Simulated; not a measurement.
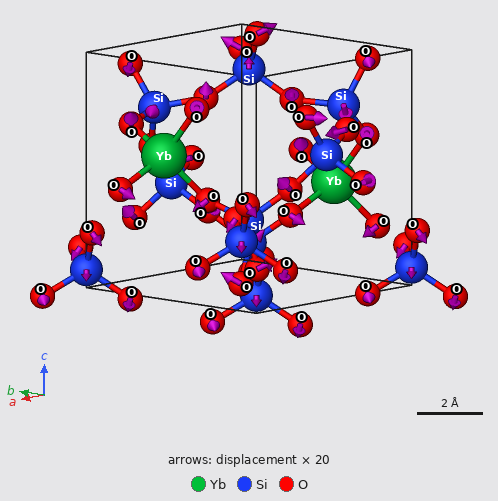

This is a relaxation of a defect cell of composition YbSi7O16 (cell charge −1). The starting structure is drawn; purple arrows show the displacements, 20 times their true length.

A ball-and-stick model of the cell of the calculation, seen from a free direction.

These are results of DFT PBE+U, scalar-relativistic, plane waves, PAW, not measurements.

The input:
```yaml
crystal:
  lattice:
    - [-5.0262973975, 5.0262973975, 0.0]
    - [5.0262973975, 5.0262973975, 0.0]
    - [0.0, 0.0, -7.3717410235]
  atoms:
    - { symbol: Yb, position: [0.5, 0.0, 0.500825501], spin: 1.0 }
    - { symbol: Si, position: [1.0, 0.0, 0.0761135778] }
    - { symbol: Si, position: [1.0, 0.5, 0.4993466436] }
    - { symbol: Si, position: [0.5, 0.5, -0.0762271161] }
    - { symbol: Si, position: [0.7148299109, 0.2961010739, 0.2344462477] }
    - { symbol: Si, position: [0.2025595314, 0.2154149383, 0.7656956049] }
    - { symbol: Si, position: [0.2851700891, 0.7038989261, 0.2344462477] }
    - { symbol: Si, position: [0.7974404686, 0.7845850617, 0.7656956049] }
    - { symbol: O, position: [0.5234880484, 0.2348949289, 0.3344977211] }
    - { symbol: O, position: [0.1006655985, 0.166070944, 0.9579103469] }
    - { symbol: O, position: [0.1722570422, 0.5580804278, 0.3666395136] }
    - { symbol: O, position: [0.6087316998, 0.6541510318, 0.7976226632] }
    - { symbol: O, position: [0.664881352, 0.3978448833, 0.0422690622] }
    - { symbol: O, position: [0.0575835783, 0.3279528682, 0.6324788125] }
    - { symbol: O, position: [0.1547440054, 0.8923938411, 0.2022841069] }
    - { symbol: O, position: [0.7368735053, 0.9763250454, 0.666126618] }
    - { symbol: O, position: [0.8452559946, 0.1076061589, 0.2022841069] }
    - { symbol: O, position: [0.2631264947, 0.0236749546, 0.666126618] }
    - { symbol: O, position: [0.335118648, 0.6021551167, 0.0422690622] }
    - { symbol: O, position: [0.9424164217, 0.6720471318, 0.6324788125] }
    - { symbol: O, position: [0.8277429578, 0.4419195722, 0.3666395136] }
    - { symbol: O, position: [0.3912683002, 0.3458489682, 0.7976226632] }
    - { symbol: O, position: [0.4765119516, 0.7651050711, 0.3344977211] }
    - { symbol: O, position: [0.8993344015, 0.833929056, 0.9579103469] }
  host:
    lattice:
      - [-2.5131486988, 2.5131486988, 3.6858705117]
      - [2.5131486988, -2.5131486988, 3.6858705117]
      - [2.5131486988, 2.5131486988, -3.6858705117]
    atoms:
      - { symbol: Si, position: [0.0, 0.0, 0.0] }
      - { symbol: Si, position: [0.75, 0.25, 0.5] }
      - { symbol: O, position: [0.375, 0.217478609, 0.342478609] }
      - { symbol: O, position: [0.967478609, 0.625, 0.842478609] }
      - { symbol: O, position: [0.782521391, 0.125, 0.157521391] }
      - { symbol: O, position: [0.875, 0.032521391, 0.657521391] }
total_charge: -1
basis:
  ecutwfc: 420
  xc_grid: 2
kpoints:
  mp_grid: { grid: [2, 2, 2], shift: [0.5, 0.5, 0.5] }
hamiltonian:
  xc: pbe
  hubbard: { sites: [{ species: Yb, l: f, u_eff: 6.0 }] }
scf:
  occupations: { method: gaussian, width: 0.02 }
  lower_state_search: "off"
output:
  forces: true
  stress: false
  eigenvalues: true
  populations: true
  hubbard: { sites: [{ species: Yb, l: f }] }
  charged_corrections:
    defect_position: [0.5, 0.0, 0.5]
    epsilon: [[3.8795, 0.0, 0.0], [0.0, 3.8795, 0.0], [0.0, 0.0, 4.0911]]
  write_density: true
  write_potential: true
  elf: true
  volumetric_format: npy
magnetization:
  spin_polarized: true
relax:
  adjacent_minimum: "off"
  f_tol: 0.03
  max_steps: 40
checkpoint:
  read: start.run
  write: ck
  compress: false
  write_wavefunctions: false
  write_every: 100000
```

Run as
```bash
dft run input.yaml --threads 8 --pin off --max-ram 16384MiB --backend cpu --events-out ev --progress --plain --runs-dir out
```

Q: Describe the change and its energy.

A: After 4 geometry steps the energy has fallen by 79.8 meV per cell of the calculation. The largest force component goes from 0.92 to 0.0054 eV/Å. The largest moves, 0.041 Å, are those of O14 and O20. O20 goes roughly along [−3 −1 0]. Largest moves by element: O 0.041 Å, Si 0.039 Å, Yb 0.006 Å. The lattice vectors keep their values. Among the contacts that change: Si5–O9 1.607 → 1.591 Å, Si5–O17 1.647 → 1.659 Å, Yb1–O16 2.085 → 2.074 Å, Si5–O13 1.630 → 1.640 Å. Bond angles that change, for instance: Si3–O21–Si5 153.2° → 156.0°, O16–Si8–O20 108.1° → 110.3°.

Limits of the set-up: the periodic images lie only 7.1 Å apart, so the values are limited by the cell's size; the cell is charged, on a uniform background, and energies carry no finite-size correction.

The PBE+U relaxation behind this (24 atoms in its input) took 19 s on 8 threads of Arm Neoverse V2, with a peak memory of 0.95 GiB. The machine was shared, and the program was a development build.
